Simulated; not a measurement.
**ZrO2: single-point calculation**

- system: ZrO2 (P2₁/c, 12 atoms in the cell)
- method: DFT, r2SCANh, plane waves, PAW

The structure derives from an entry of the Crystallography Open Database. The run did not end well. The geometry comes from this level: r2SCAN.

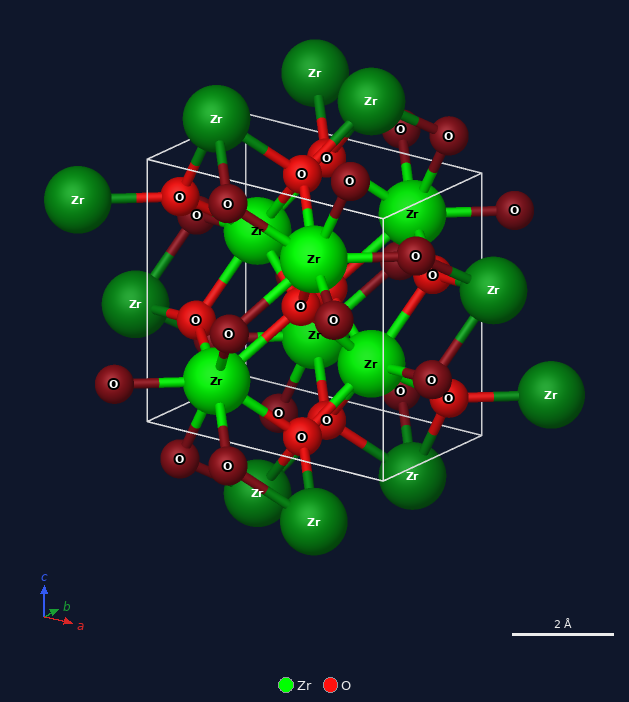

*The structure as given in the input (ball-and-stick view of the cell of the calculation, seen slightly off an axis; neighbours outside the cell are drawn fainter).*

Input file:
```yaml
crystal:
  lattice:
    - [5.1536226227, 0.0, -0.0108489553]
    - [0.0, 5.2261595702, 0.0]
    - [-0.8596612619, 0.0, 5.2607762324]
  atoms:
    - { symbol: Zr, position: [0.2761525594, 0.0421206322, 0.2097501884] }
    - { symbol: Zr, position: [0.7238474406, 0.5421206322, 0.2902498116] }
    - { symbol: Zr, position: [0.7238474406, 0.9578793678, 0.7902498116] }
    - { symbol: Zr, position: [0.2761525594, 0.4578793678, 0.7097501884] }
    - { symbol: O, position: [0.4496254385, 0.7572956953, 0.4778719871] }
    - { symbol: O, position: [0.5503745615, 0.2572956953, 0.0221280129] }
    - { symbol: O, position: [0.5503745615, 0.2427043047, 0.5221280129] }
    - { symbol: O, position: [0.4496254385, 0.7427043047, 0.9778719871] }
    - { symbol: O, position: [0.0689805626, 0.3330993571, 0.3444545531] }
    - { symbol: O, position: [0.9310194374, 0.8330993571, 0.1555454469] }
    - { symbol: O, position: [0.9310194374, 0.6669006429, 0.6555454469] }
    - { symbol: O, position: [0.0689805626, 0.1669006429, 0.8444545531] }
kpoints:
  mp_grid: { grid: [4, 4, 4] }
  band_path:
    path:
      - [0.0, 0.0, 0.0]
      - [0.0, 0.5, 0.0]
      - [0.0, 0.5, 0.5]
      - [0.0, 0.0, 0.5]
      - [-0.5, 0.0, 0.5]
      - [-0.5, 0.5, 0.5]
      - [-0.5, 0.5, 0.0]
      - [-0.5, 0.0, 0.0]
      - [-0.5, 0.0, 0.1666666667]
    npoints: 1
hamiltonian:
  xc: r2scanh
scf:
  occupations: { method: fixed }
  n_extra_bands: 7
output:
  forces: true
  stress: true
  eigenvalues: true
  write_density: true
  write_potential: true
  elf: true
  volumetric_format: npy
```

Machine: 4 threads of Arm Neoverse N1, 24 GiB of memory available, shared host.

Launch command:
```bash
dft run input.yaml --threads 4 --pin off --max-ram 7372MiB --backend cpu --events-out ev --progress --plain --runs-dir out
```

Output:
```
Warning: output.stress: scf.convergence.dr2_threshold = 1e-7 eV (the SCF's general default) is looser than the 1.2e-9 eV advised for a printed stress (1e-10 eV for each atom of the cell: 12). What an SCF threshold leaves in a stress goes as its square root, and in the free energy as the threshold itself, and one threshold admits the most on a small cell: of the crystals measured, under no hybrid functional and no lock of the moments, on runs that ended without the residual-converged pass, on stresses that held no estimate of that error, the worst erred by over 100 MPa in a component at 1e-7 eV an atom and by under 5 at 1e-10. Set scf.convergence.dr2_threshold to 1.2e-9 eV or tighter. The threshold is an SCF's pass mark: one that does not reach it within its budget of iterations ends unconverged, or closes short of it on a stop that the run arms, and scf.convergence.dr2_threshold's page says what that costs each kind of run
Warning: output.stress: scf.exx.energy_threshold = 1e-6 eV is looser than the 1.2e-7 eV advised for a stress under a hybrid functional (1e-8 eV for each atom of the cell: 12). Every SCF of the exchange loop can meet its threshold on dr2 while the loop round them stops early: no threshold on dr2 bounds what that leaves in the stress. Set scf.exx.energy_threshold to 1.2e-7 eV or tighter. The threshold is the loop's pass mark: a loop that does not reach it within its budget of cycles ends unconverged, and scf.exx.energy_threshold's page has the law
scf.n_extra_bands = 7 over 48 filled bands (N_el = 96.0): the run solves 55 bands
Engine: dft, aarch64-unknown-linux-gnu
Pseudopotentials: kind: paw
Pseudopotential: Zr, paw, valence charge 12, recommended cutoff 500 eV (meta_gga), Zr.paw
Pseudopotential: O, paw, valence charge 6, recommended cutoff 500 eV (meta_gga), O.paw
Functional definition: r2SCANh
  parameter a = 0.1
  parameter k0 = 0.174
  parameter k1 = 0.065
  parameter a1 = 4.9479
  exchange = (1 - a)*r2scan_x(k0 = k0, k1 = k1, a1 = a1) + a*exact_x
  correlation = r2scan_c
davidson cushion auto → on  (no smearing: the cushion is to keep the highest requested band from converging to the state above it; pin scf.eigensolver.cushion to override)
Crystal: 12 atoms, lattice volume = 141.643 Å³
Basis set: ecut = 500 eV, 3633 PW (Γ), exchange–correlation on 160×160×160 points (64 copies of the dense FFT grid, shifted against one another)
Bands: 55, of which v1, the nominal top of the filled ones, is band 48 counted from 1 (47 counted from 0)
Symmetry: 4 space group operations
Space group: P21/c (ITA 14), of the structure as read, at distance tolerance 5.2e-5 Å
k-points: 30 of 64
Non-local potential: Zr, projectors of the file, l = 0: 3, l = 1: 2, l = 2: 2, l = 3: 2
Non-local potential: O, projectors of the file, l = 0: 2, l = 1: 2, l = 2: 1
PAW form: soft (Blöchl's): semilocal exchange-correlation on the pseudo side does not see the compensation charge
PAW frozen core: Zr, regenerated for the run's functional, and the local potential with it (the file was generated under x = pbe(κ = 0.804, μ = 0.2195149727645171), c = pbe(β = 0.06672455060314922))
PAW frozen core: O, regenerated for the run's functional, and the local potential with it (the file was generated under x = pbe(κ = 0.804, μ = 0.2195149727645171), c = pbe(β = 0.06672455060314922))
PAW one-centre angular grid: Zr, 590 points (default); XC on 160 Gauss nodes
PAW one-centre angular grid: O, 302 points (default); XC on 160 Gauss nodes
Initial density: superposition of atomic densities (neutral atoms: chi_scale 0, normalization atom), corrected by the library's trained network
Initial wavefunctions: pseudopotential atomic-orbital guess
Functional: x = r2scan, c = r2scan; τ floored in thin density (d = 2e-4 eV/Å³), warm-up for x = 0.9 r2scan + 0.1 exact, c = r2scan; τ floored in thin density (d = 2e-4 eV/Å³)
SCF iter   1: F=—  HF=-21352.682412 eV  |F-HF|=—  |Δ(HF+E_count)|=         —  Δρ=1.50e-2  dr2=3.82e-1  dr2_τ=7.42e-1  ethr=1.77e-3  ⟨swp⟩=5.6  Hψ=7781  notcnv=0
preconditioner: auto → none  [insulator: Δε(μ)=4.474 eV  Ē_g=17.191 eV  n_scr=34 (ndim 8)  ℏωp=29.3 eV  f_vac=0.029]
SCF iter   2: F=—  HF=-21352.945282 eV  |F-HF|=—  |Δ(HF+E_count)|=   2.63e-1  Δρ=1.31e-2  dr2=1.47e-1  dr2_τ=4.33e-2  ethr=3.98e-4  ⟨swp⟩=4.0  Hψ=5091  notcnv=0
iter 3 solved again at ethr=7.19e-6 eV; its pass at ethr=1.53e-4 eV (dr2=6.90e-3 eV) is discarded
SCF iter   3: F=—  HF=-21352.911934 eV  |F-HF|=—  |Δ(HF+E_count)|=   3.33e-2  Δρ=3.73e-3  dr2=6.95e-3  dr2_τ=1.29e-3  ethr=7.19e-6  ⟨swp⟩=3.0  Hψ=8329  notcnv=0
SCF iter   4: F=—  HF=-21352.913924 eV  |F-HF|=—  |Δ(HF+E_count)|=   1.99e-3  Δρ=1.56e-3  dr2=3.49e-3  dr2_τ=4.49e-4  ethr=7.19e-6  ⟨swp⟩=3.0  Hψ=4415  notcnv=0
SCF iter   5: F=-21352.913198 eV  HF=-21352.913258 eV  |F-HF|=6.06e-5  |Δ(HF+E_count)|=   6.66e-4  Δρ=3.60e-4  dr2=1.23e-4  dr2_τ=3.86e-5  ethr=3.64e-6  ⟨swp⟩=3.4  Hψ=4372  notcnv=0
SCF 1 stopped early in 5 iterations: F = -21352.913198 eV  dr2 = 1.23e-4
  greatest PAW one-centre occupation: 0.991 electrons in one spin orbital (limit 2), on the Zr atom at site 3 (counted from 0), in its partial waves of l = 1
Initial density: handed on by an earlier stage of this run
Initial wavefunctions: those handed on with the density
Functional: x = 0.9 r2scan + 0.1 exact, c = r2scan; τ floored in thin density (d = 2e-4 eV/Å³)
Frozen-core exchange: fock
SCF iter   1: F=—  HF=-21350.723864 eV  |F-HF|=—  |Δ(HF+E_count)|=         —  Δρ=4.67e-3  dr2=5.12e-2  dr2_τ=2.64e-3  ethr=1.28e-6  ⟨swp⟩=7.9  Hψ=8298  notcnv=0
preconditioner: auto → none  [insulator: Δε(μ)=5.135 eV  Ē_g=18.234 eV  n_scr=34 (ndim 8)  ℏωp=29.3 eV  f_vac=0.028]
SCF iter   2: F=—  HF=-21350.708071 eV  |F-HF|=—  |Δ(HF+E_count)|=   1.58e-2  Δρ=1.35e-3  dr2=1.08e-3  dr2_τ=1.35e-4  ethr=1.28e-6  ⟨swp⟩=5.0  Hψ=6889  notcnv=0
SCF iter   3: F=—  HF=-21350.713588 eV  |F-HF|=—  |Δ(HF+E_count)|=   5.52e-3  Δρ=1.01e-3  dr2=1.45e-3  dr2_τ=1.39e-4  ethr=8.89e-7  ⟨swp⟩=4.0  Hψ=5427  notcnv=0
SCF iter   4: F=—  HF=-21350.713373 eV  |F-HF|=—  |Δ(HF+E_count)|=   2.15e-4  Δρ=7.77e-4  dr2=7.41e-4  dr2_τ=8.89e-5  ethr=8.89e-7  ⟨swp⟩=4.0  Hψ=5468  notcnv=0
SCF iter   5: F=—  HF=-21350.713219 eV  |F-HF|=—  |Δ(HF+E_count)|=   1.54e-4  Δρ=2.83e-4  dr2=9.87e-5  dr2_τ=4.42e-6  ethr=7.68e-7  ⟨swp⟩=2.8  Hψ=3674  notcnv=0
SCF iter   6: F=—  HF=-21350.713207 eV  |F-HF|=—  |Δ(HF+E_count)|=   1.18e-5  Δρ=3.79e-5  dr2=1.84e-6  dr2_τ=2.69e-7  ethr=9.92e-8  ⟨swp⟩=4.0  Hψ=4742  notcnv=0
SCF iter   7: F=—  HF=-21350.713241 eV  |F-HF|=—  |Δ(HF+E_count)|=   3.36e-5  Δρ=4.93e-5  dr2=4.11e-6  dr2_τ=3.07e-7  ethr=6.41e-10  ⟨swp⟩=5.1  Hψ=6393  notcnv=0
SCF iter   8: F=-21350.713240 eV  HF=-21350.713240 eV  |F-HF|=2.64e-7  |Δ(HF+E_count)|=   9.54e-7  Δρ=1.38e-5  dr2=3.29e-7  dr2_τ=1.63e-8  ethr=6.41e-10  ⟨swp⟩=4.0  Hψ=5210  notcnv=0
SCF 2 stopped early in 8 iterations: F = -21350.713240 eV  dr2 = 3.29e-7
  Residual-converged pass: ⟨swp⟩=3.0  Hψ=4382  notcnv=0  max |occ|·‖R‖ = 6.1e-6 eV (tolerance 6.7e-6 eV)  dr2=3.27e-7  dr2_τ=1.60e-8  dr2_onsite=6.17e-9  max |Δocc| = 0.0e0
  greatest PAW one-centre occupation: 0.990 electrons in one spin orbital (limit 2), on the Zr atom at site 3 (counted from 0), in its partial waves of l = 1
hybrid outer 1: dexx = +4.455e-3 eV, tail = 2.19e-6 eV
Frozen-core exchange: fock
SCF iter   1: F=—  HF=-21350.713245 eV  |F-HF|=—  |Δ(HF+E_count)|=         —  Δρ=8.16e-6  dr2=1.01e-7  dr2_τ=1.66e-8  ethr=1.14e-8  ⟨swp⟩=3.6  Hψ=3754  notcnv=0
preconditioner: auto → none  [insulator: Δε(μ)=5.013 eV  Ē_g=18.185 eV  n_scr=34 (ndim 8)  ℏωp=29.3 eV  f_vac=0.029]
SCF iter   2: F=—  HF=-21350.713245 eV  |F-HF|=—  |Δ(HF+E_count)|=   2.51e-8  Δρ=3.88e-6  dr2=6.62e-9  dr2_τ=5.15e-9  ethr=9.83e-11  ⟨swp⟩=5.0  Hψ=6126  notcnv=0
SCF iter   3: F=—  HF=-21350.713245 eV  |F-HF|=—  |Δ(HF+E_count)|=   3.23e-9  Δρ=1.74e-6  dr2=3.47e-9  dr2_τ=1.06e-9  ethr=5.83e-12  ⟨swp⟩=4.0  Hψ=5484  notcnv=0
SCF iter   4: F=-21350.713245 eV  HF=-21350.713245 eV  |F-HF|=2.29e-10  |Δ(HF+E_count)|=  9.39e-10  Δρ=7.28e-7  dr2=1.41e-9  dr2_τ=6.04e-11  ethr=2.45e-12  ⟨swp⟩=3.0  Hψ=3842  notcnv=0
SCF 3 converged in 4 iterations: F = -21350.713245 eV  dr2 = 1.41e-9
  Residual-converged pass: ⟨swp⟩=3.0  Hψ=3839  notcnv=0  max |occ|·‖R‖ = 1.1e-6 eV (tolerance 1.1e-6 eV)  dr2=1.40e-9  dr2_τ=5.10e-11  dr2_onsite=5.89e-11  max |Δocc| = 0.0e0
```

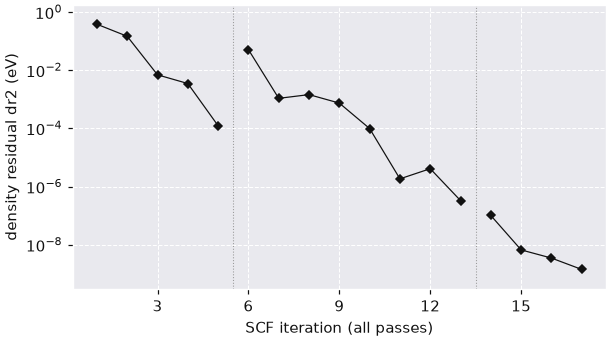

*Convergence of the self-consistent field: density residual dr2 against the SCF iteration. The run starts with a semilocal functional; after that each stretch between dotted lines is one SCF of the hybrid functional between two exact rebuilds of the exchange operator by the outer loop. Early passes are stopped at a loose threshold.*

The passes take 5, 8 and 4 iterations.

```
hybrid outer 2: dexx = +1.649e-8 eV, tail = 3.14e-9 eV, Δε = 4.58e-4 eV (about 1.95e-5 eV left of the loop's levels), ΔF = 1.11e-3 eV/Å (tail 2.71e-4)
NSCF: frozen V_eff on 9 k-points
```

What the run reported:

```csv
quantity,value
outcome,stopped at the time limit
space group (tolerance 0.01 Å),P2₁/c (14)
wall time,7.7 min (CPU time 29 min)
peak memory,6.2 GiB
```

The run was cut off by its time limit, so the output is incomplete. Warnings of the run: the exchange loop's threshold is looser than advised for the stress; the SCF threshold is looser than advised for the printed stress.
